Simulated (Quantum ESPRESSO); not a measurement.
## C: density-of-states run (part 1 of 2)

System: C (Fd-3m, 2 atoms in the cell).
Method: Kohn-Sham DFT of a periodic cell, optB88-vdW, GBRV 1.5 PBE, no spin polarisation (Quantum ESPRESSO 7.5).

The structure derives from an entry of the Crystallography Open Database. The geometry was changed: volume scaled by 0.88.

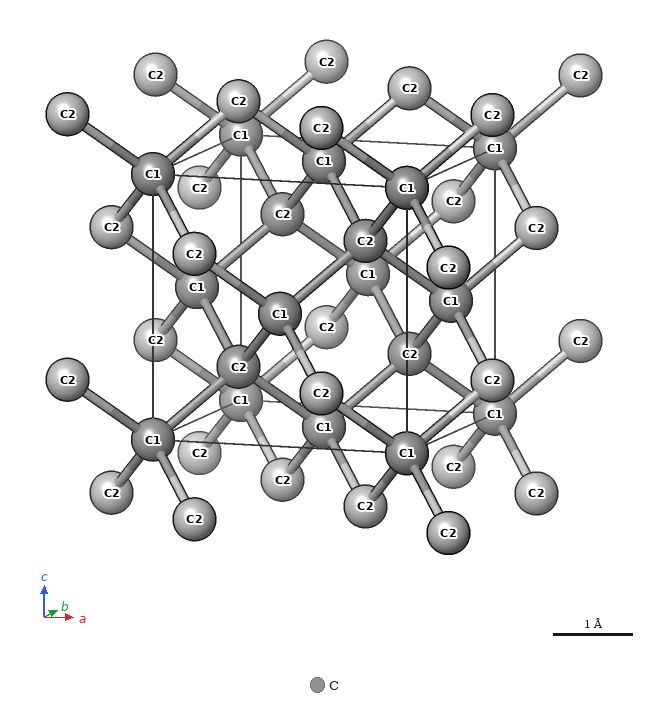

Figure 1. The structure (ball-and-stick view of the cell 4 times as large as that of the calculation, set on its symmetry axes, seen slightly off an axis; neighbours outside the cell are drawn fainter; atoms are numbered from 1 in the order of the input). An atom can appear more than once, as a periodic image.

**Key numbers**

```json
{"quantity": "outcome", "value": "converged"}
{"quantity": "space group (tolerance 0.01 Å)", "value": "Fd-3m (227)"}
{"quantity": "electrons treated", "value": "8"}
{"quantity": "free energy", "value": "−313.4730 eV"}
{"quantity": "gap on the k-point mesh", "value": "4.62 eV"}
{"quantity": "pressure", "value": "74.50 GPa"}
{"quantity": "largest force (length of the vector)", "value": "under 0.001 eV/Å"}
{"quantity": "hardware", "value": "1 thread of AMD EPYC (Zen 3), 24 GiB of memory available, shared host"}
{"quantity": "wall time", "value": "4.6 min"}
{"quantity": "peak memory", "value": "0.06 GiB"}
```

**Notes**

Further notes kept with the run: potentials made for another functional. Points of doubt noted for this run: potentials made for another functional. The cell is under a pressure of 75 GPa at this level, so it is not at its volume of zero pressure.

**Input**
```
&CONTROL
  calculation = 'scf'
  prefix = 'pwscf'
  outdir = './tmp'
  pseudo_dir = './pseudo'
  tprnfor = .true.
  tstress = .true.
  disk_io = 'low'
/
&SYSTEM
  space_group = 227
  A = 3.41794977
  nat = 1
  ntyp = 1
  ecutwfc = 45
  ecutrho = 360
  nbnd = 9
  input_dft = 'vdw-df-obk8'
  occupations = 'fixed'
/
&ELECTRONS
  conv_thr = 4d-10
  electron_maxstep = 120
  mixing_beta = 0.5
/
ATOMIC_SPECIES
C     12.0110 c_pbe_v1.2.uspp.F.UPF
ATOMIC_POSITIONS crystal_sg
C      0.2500000000    0.2500000000    0.2500000000
K_POINTS automatic
13 13 13 0 0 0
```

**File nscf.in**
```
&CONTROL
  calculation = 'nscf'
  prefix = 'pwscf'
  outdir = './tmp'
  pseudo_dir = './pseudo'
  disk_io = 'low'
/
&SYSTEM
  space_group = 227
  A = 3.41794977
  nat = 1
  ntyp = 1
  ecutwfc = 45
  ecutrho = 360
  nbnd = 9
  input_dft = 'vdw-df-obk8'
  occupations = 'tetrahedra_opt'
/
&ELECTRONS
  conv_thr = 1d-08
  electron_maxstep = 120
  mixing_beta = 0.5
/
ATOMIC_SPECIES
C     12.0110 c_pbe_v1.2.uspp.F.UPF
ATOMIC_POSITIONS crystal_sg
C      0.2500000000    0.2500000000    0.2500000000
K_POINTS automatic
20 20 20 0 0 0
```

**File dos.in**
```
&DOS
  prefix = 'pwscf'
  outdir = './tmp'
  fildos = 'dos.dat'
  Emin = 2
  Emax = 27
  DeltaE = 0.05
/
```

Run as:
```bash
OMP_NUM_THREADS=1 pw.x -in pw.in > pw.out
OMP_NUM_THREADS=1 pw.x -in nscf.in > nscf.out
OMP_NUM_THREADS=1 dos.x -in dos.in > dos.out
```

**What the program printed**
```
This program is part of the open-source Quantum ESPRESSO suite
     for quantum simulation of materials; please cite
         "P. Giannozzi et al., J. Phys.:Condens. Matter 21 395502 (2009);
         "P. Giannozzi et al., J. Phys.:Condens. Matter 29 465901 (2017);
         "P. Giannozzi et al., J. Chem. Phys. 152 154105 (2020);
          URL
     in publications or presentations arising from this work. More details at

     IMPORTANT: XC functional enforced from input :
     Exchange-correlation= VDW-DF-OBK8
                           (   1   4  23   0   1   0   0)
     Any further DFT definition will be discarded
     Please, verify this is what you really want

     G-vector sticks info
     --------------------
     sticks:   dense  smooth     PW     G-vecs:    dense   smooth      PW
     Sum         511     253     91                 7799     2733     561

     Using Slab Decomposition

     bravais-lattice index     =            2
     lattice parameter (alat)  =       6.4590  a.u.
     unit-cell volume          =      67.3649 (a.u.)^3
     number of atoms/cell      =            2
     number of atomic types    =            1
     number of electrons       =         8.00
     number of Kohn-Sham states=            9
     kinetic-energy cutoff     =      45.0000  Ry
     charge density cutoff     =     360.0000  Ry
     scf convergence threshold =      4.0E-10
     mixing beta               =       0.5000
     number of iterations used =            8  plain     mixing
     Exchange-correlation= VDW-DF-OBK8
                           (   1   4  23   0   1   0   0)

     celldm(1)=   6.458989  celldm(2)=   0.000000  celldm(3)=   0.000000
     celldm(4)=   0.000000  celldm(5)=   0.000000  celldm(6)=   0.000000

     crystal axes: (cart. coord. in units of alat)
               a(1) = (  -0.500000   0.000000   0.500000 )
               a(2) = (   0.000000   0.500000   0.500000 )
               a(3) = (  -0.500000   0.500000   0.000000 )

     reciprocal axes: (cart. coord. in units 2 pi/alat)
               b(1) = ( -1.000000 -1.000000  1.000000 )
               b(2) = (  1.000000  1.000000  1.000000 )
               b(3) = ( -1.000000  1.000000 -1.000000 )

     PseudoPot. # 1 for C  read from file:
     c_pbe_v1.2.uspp.F.UPF
     Pseudo is Ultrasoft + core correction, Zval =  4.0
     Generated by new atomic code, or converted to UPF format
     Using radial grid of  721 points,  4 beta functions with:
                l(1) =   0
                l(2) =   0
                l(3) =   1
                l(4) =   1
     Q(r) pseudized with  8 coefficients,  rinner =    1.100   1.100   1.100

     atomic species   valence    mass     pseudopotential
     C                 4.00    12.01100     C ( 1.00)

     48 Sym. Ops., with inversion, found (24 have fractional translation)

   Cartesian axes

     site n.     atom                  positions (alat units)
         1        C      tau(   1) = (   0.0000000   0.0000000   0.0000000  )
         2        C      tau(   2) = (  -0.7500000   0.7500000   0.7500000  )

     number of k points=    84
                       cart. coord. in units 2pi/alat
        k(    1) = (   0.0000000   0.0000000   0.0000000), wk =   0.0009103
        k(    2) = (  -0.0769231   0.0769231  -0.0769231), wk =   0.0072827
        k(    3) = (  -0.1538462   0.1538462  -0.1538462), wk =   0.0072827
        k(    4) = (  -0.2307692   0.2307692  -0.2307692), wk =   0.0072827
        k(    5) = (  -0.3076923   0.3076923  -0.3076923), wk =   0.0072827
        k(    6) = (  -0.3846154   0.3846154  -0.3846154), wk =   0.0072827
        k(    7) = (  -0.4615385   0.4615385  -0.4615385), wk =   0.0072827
        k(    8) = (   0.0000000   0.1538462   0.0000000), wk =   0.0054620
        k(    9) = (  -0.0769231   0.2307692  -0.0769231), wk =   0.0218480
        k(   10) = (  -0.1538462   0.3076923  -0.1538462), wk =   0.0218480
        k(   11) = (  -0.2307692   0.3846154  -0.2307692), wk =   0.0218480
        k(   12) = (  -0.3076923   0.4615385  -0.3076923), wk =   0.0218480
        k(   13) = (  -0.3846154   0.5384615  -0.3846154), wk =   0.0218480
        k(   14) = (   0.5384615  -0.3846154   0.5384615), wk =   0.0218480
        k(   15) = (   0.4615385  -0.3076923   0.4615385), wk =   0.0218480
        k(   16) = (   0.3846154  -0.2307692   0.3846154), wk =   0.0218480
        k(   17) = (   0.3076923  -0.1538462   0.3076923), wk =   0.0218480
        k(   18) = (   0.2307692  -0.0769231   0.2307692), wk =   0.0218480
        k(   19) = (   0.1538462   0.0000000   0.1538462), wk =   0.0109240
        k(   20) = (   0.0000000   0.3076923   0.0000000), wk =   0.0054620
        k(   21) = (  -0.0769231   0.3846154  -0.0769231), wk =   0.0218480
        k(   22) = (  -0.1538462   0.4615385  -0.1538462), wk =   0.0218480
        k(   23) = (  -0.2307692   0.5384615  -0.2307692), wk =   0.0218480
        k(   24) = (  -0.3076923   0.6153846  -0.3076923), wk =   0.0218480
        k(   25) = (   0.6153846  -0.3076923   0.6153846), wk =   0.0218480
        k(   26) = (   0.5384615  -0.2307692   0.5384615), wk =   0.0218480
        k(   27) = (   0.4615385  -0.1538462   0.4615385), wk =   0.0218480
        k(   28) = (   0.3846154  -0.0769231   0.3846154), wk =   0.0218480
        k(   29) = (   0.3076923   0.0000000   0.3076923), wk =   0.0109240
        k(   30) = (   0.0000000   0.4615385   0.0000000), wk =   0.0054620
        k(   31) = (  -0.0769231   0.5384615  -0.0769231), wk =   0.0218480
        k(   32) = (  -0.1538462   0.6153846  -0.1538462), wk =   0.0218480
        k(   33) = (  -0.2307692   0.6923077  -0.2307692), wk =   0.0218480
        k(   34) = (   0.6923077  -0.2307692   0.6923077), wk =   0.0218480
        k(   35) = (   0.6153846  -0.1538462   0.6153846), wk =   0.0218480
        k(   36) = (   0.5384615  -0.0769231   0.5384615), wk =   0.0218480
        k(   37) = (   0.4615385   0.0000000   0.4615385), wk =   0.0109240
        k(   38) = (   0.0000000   0.6153846   0.0000000), wk =   0.0054620
        k(   39) = (  -0.0769231   0.6923077  -0.0769231), wk =   0.0218480
        k(   40) = (  -0.1538462   0.7692308  -0.1538462), wk =   0.0218480
        k(   41) = (   0.7692308  -0.1538462   0.7692308), wk =   0.0218480
        k(   42) = (   0.6923077  -0.0769231   0.6923077), wk =   0.0218480
        k(   43) = (   0.6153846   0.0000000   0.6153846), wk =   0.0109240
        k(   44) = (   0.0000000   0.7692308   0.0000000), wk =   0.0054620
        k(   45) = (  -0.0769231   0.8461538  -0.0769231), wk =   0.0218480
        k(   46) = (   0.8461538  -0.0769231   0.8461538), wk =   0.0218480
        k(   47) = (   0.7692308   0.0000000   0.7692308), wk =   0.0109240
        k(   48) = (   0.0000000   0.9230769   0.0000000), wk =   0.0054620
        k(   49) = (   0.9230769   0.0000000   0.9230769), wk =   0.0109240
        k(   50) = (  -0.1538462   0.3076923   0.0000000), wk =   0.0218480
        k(   51) = (  -0.2307692   0.3846154  -0.0769231), wk =   0.0436959
        k(   52) = (  -0.3076923   0.4615385  -0.1538462), wk =   0.0436959
        k(   53) = (  -0.3846154   0.5384615  -0.2307692), wk =   0.0436959
        k(   54) = (   0.5384615  -0.3846154   0.6923077), wk =   0.0436959
        k(   55) = (  -0.1538462   0.4615385   0.0000000), wk =   0.0218480
        k(   56) = (  -0.2307692   0.5384615  -0.0769231), wk =   0.0436959
        k(   57) = (  -0.3076923   0.6153846  -0.1538462), wk =   0.0436959
        k(   58) = (   0.6153846  -0.3076923   0.7692308), wk =   0.0436959
        k(   59) = (   0.5384615  -0.2307692   0.6923077), wk =   0.0436959
        k(   60) = (   0.4615385  -0.1538462   0.6153846), wk =   0.0436959
        k(   61) = (   0.3846154  -0.0769231   0.5384615), wk =   0.0436959
        k(   62) = (   0.3076923   0.0000000   0.4615385), wk =   0.0218480
        k(   63) = (  -0.1538462   0.6153846   0.0000000), wk =   0.0218480
        k(   64) = (  -0.2307692   0.6923077  -0.0769231), wk =   0.0436959
        k(   65) = (   0.6923077  -0.2307692   0.8461538), wk =   0.0436959
        k(   66) = (   0.6153846  -0.1538462   0.7692308), wk =   0.0436959
        k(   67) = (   0.5384615  -0.0769231   0.6923077), wk =   0.0436959
        k(   68) = (   0.4615385   0.0000000   0.6153846), wk =   0.0218480
        k(   69) = (  -0.1538462   0.7692308   0.0000000), wk =   0.0218480
        k(   70) = (   0.7692308  -0.1538462   0.9230769), wk =   0.0436959
        k(   71) = (   0.6923077  -0.0769231   0.8461538), wk =   0.0436959
        k(   72) = (   0.6153846   0.0000000   0.7692308), wk =   0.0218480
        k(   73) = (   0.8461538  -0.0769231   1.0000000), wk =   0.0218480
        k(   74) = (   0.7692308   0.0000000   0.9230769), wk =   0.0218480
        k(   75) = (  -0.3076923   0.6153846   0.0000000), wk =   0.0218480
        k(   76) = (   0.6153846  -0.3076923   0.9230769), wk =   0.0436959
        k(   77) = (   0.5384615  -0.2307692   0.8461538), wk =   0.0436959
        k(   78) = (   0.6923077  -0.2307692   1.0000000), wk =   0.0218480
        k(   79) = (   0.6153846  -0.1538462   0.9230769), wk =   0.0436959
        k(   80) = (   0.5384615  -0.0769231   0.8461538), wk =   0.0436959
        k(   81) = (   0.4615385   0.0000000   0.7692308), wk =   0.0218480
        k(   82) = (   0.6923077  -0.0769231   1.0000000), wk =   0.0218480
        k(   83) = (   0.6153846   0.0000000   0.9230769), wk =   0.0218480
        k(   84) = (   0.5384615  -0.0769231   1.0000000), wk =   0.0218480

     Dense  grid:     7799 G-vectors     FFT dimensions: (  32,  32,  32)

     Smooth grid:     2733 G-vectors     FFT dimensions: (  20,  20,  20)

     Initial potential from superposition of free atoms

     starting charge       7.9999, renormalised to       8.0000

     %%%%%%%%%%%%%%%%%%%%%%%%%%%%%%%%%%%%%%%%%%%%%%%%%%%%%%%%%%%%%%%%%%%%%%%%
     %                                                                      %
     % You are using vdW-DF, which was implemented by the Thonhauser group. %
     % Please cite the following two papers that made this development      %
     % possible and the two reviews that describe the various versions:     %
     %                                                                      %
     %   T. Thonhauser et al., PRL 115, 136402 (2015).                      %
     %   T. Thonhauser et al., PRB 76, 125112 (2007).                       %
     %   K. Berland et al., Rep. Prog. Phys. 78, 066501 (2015).             %
     %   D.C. Langreth et al., J. Phys.: Condens. Matter 21, 084203 (2009). %
     %                                                                      %
     % If you are calculating stress with vdW-DF, please also cite:         %
     %                                                                      %
     %   R. Sabatini et al., J. Phys.: Condens. Matter 24, 424209 (2012).   %
     %                                                                      %
     %%%%%%%%%%%%%%%%%%%%%%%%%%%%%%%%%%%%%%%%%%%%%%%%%%%%%%%%%%%%%%%%%%%%%%%%

     %%%%%%%%%%%%%%%%%%%%%%%%%%%%%%%%%%%%%%%%%%%%%%%%%%%%%%%%%%%%%%%%%%%%%%%%
     %                                                                      %
     %  vdW-DF NEWS:                                                        %
     %                                                                      %
     %  * vdW-DF3 is now available. DOI: 10.1021/acs.jctc.0c00471           %
     %    use with input_dft = 'vdW-DF3-opt1' or 'vdW-DF3-opt2'             %
     %                                                                      %
     %  * Unscreened and range-separated hybrid vdW-DF-cx functionals       %
     %    DOI: 10.1063/1.4986522 and 10.1088/1361-648X/ac2ad2               %
     %    use with input_dft = 'vdW-DF-cx0'    and 'vdW-DF-ahcx'            %
     %  * Unscreened and range-separated hybrid vdW-DF2-b86r functionals    %
     %    DOI: 10.1063/1.4986522 and DOI: 10.1103/PhysRevX.12.041003        %
     %    use with input_dft = 'vdW-DF2-br0' and 'vdW-DF2-ahbr'             %
     %                                                                      %
     %%%%%%%%%%%%%%%%%%%%%%%%%%%%%%%%%%%%%%%%%%%%%%%%%%%%%%%%%%%%%%%%%%%%%%%%

     Starting wfcs are    8 randomized atomic wfcs +    1 random wfcs

     Self-consistent Calculation

     iteration #  1     ecut=    45.00 Ry     beta= 0.50
     Davidson diagonalization with overlap
     ethr =  1.00E-02,  avg # of iterations =  4.0

     total energy              =     -23.04122740 Ry
     estimated scf accuracy    <       0.16917508 Ry

     iteration #  2     ecut=    45.00 Ry     beta= 0.50
     Davidson diagonalization with overlap
     ethr =  2.11E-03,  avg # of iterations =  1.0

     total energy              =     -23.03732371 Ry
     estimated scf accuracy    <       0.02415211 Ry

     iteration #  3     ecut=    45.00 Ry     beta= 0.50
     Davidson diagonalization with overlap
     ethr =  3.02E-04,  avg # of iterations =  2.0

     total energy              =     -23.03979477 Ry
     estimated scf accuracy    <       0.00019622 Ry

     iteration #  4     ecut=    45.00 Ry     beta= 0.50
     Davidson diagonalization with overlap
     ethr =  2.45E-06,  avg # of iterations =  4.6

     total energy              =     -23.03984172 Ry
     estimated scf accuracy    <       0.00000859 Ry

     iteration #  5     ecut=    45.00 Ry     beta= 0.50
     Davidson diagonalization with overlap
     ethr =  1.07E-07,  avg # of iterations =  2.0

     total energy              =     -23.03984330 Ry
     estimated scf accuracy    <       0.00000020 Ry

     iteration #  6     ecut=    45.00 Ry     beta= 0.50
     Davidson diagonalization with overlap
     ethr =  2.51E-09,  avg # of iterations =  2.0

     total energy              =     -23.03984333 Ry
     estimated scf accuracy    <          4.4E-09 Ry

     iteration #  7     ecut=    45.00 Ry     beta= 0.50
     Davidson diagonalization with overlap
     ethr =  5.49E-11,  avg # of iterations =  2.0

     End of self-consistent calculation

          k = 0.0000 0.0000 0.0000 (   331 PWs)   bands (ev):

    -7.4851  15.6214  15.6214  15.6214  21.6737  21.6737  21.6737  32.0573
    36.8985

          k =-0.0769 0.0769-0.0769 (   335 PWs)   bands (ev):

    -7.3075  14.4588  15.3062  15.3062  22.0876  22.0876  22.4292  32.1054
    37.1777

          k =-0.1538 0.1538-0.1538 (   335 PWs)   bands (ev):

    -6.7762  11.9989  14.6010  14.6010  23.0168  23.0168  23.7375  32.2393
    37.7939

          k =-0.2308 0.2308-0.2308 (   344 PWs)   bands (ev):

    -5.8962   9.1844  13.8426  13.8426  23.9357  23.9357  24.8415  32.4194
    38.2859

          k =-0.3077 0.3077-0.3077 (   344 PWs)   bands (ev):

    -4.6781   6.3642  13.2054  13.2054  24.5085  24.5085  25.6238  32.5730
    38.5929

          k =-0.3846 0.3846-0.3846 (   350 PWs)   bands (ev):

    -3.1500   3.7112  12.7596  12.7596  24.7175  24.7175  26.1147  32.6425
    39.0202

          k =-0.4615 0.4615-0.4615 (   341 PWs)   bands (ev):

    -1.4613   1.4453  12.5322  12.5322  24.7477  24.7477  26.3514  32.6495
    39.5188
```
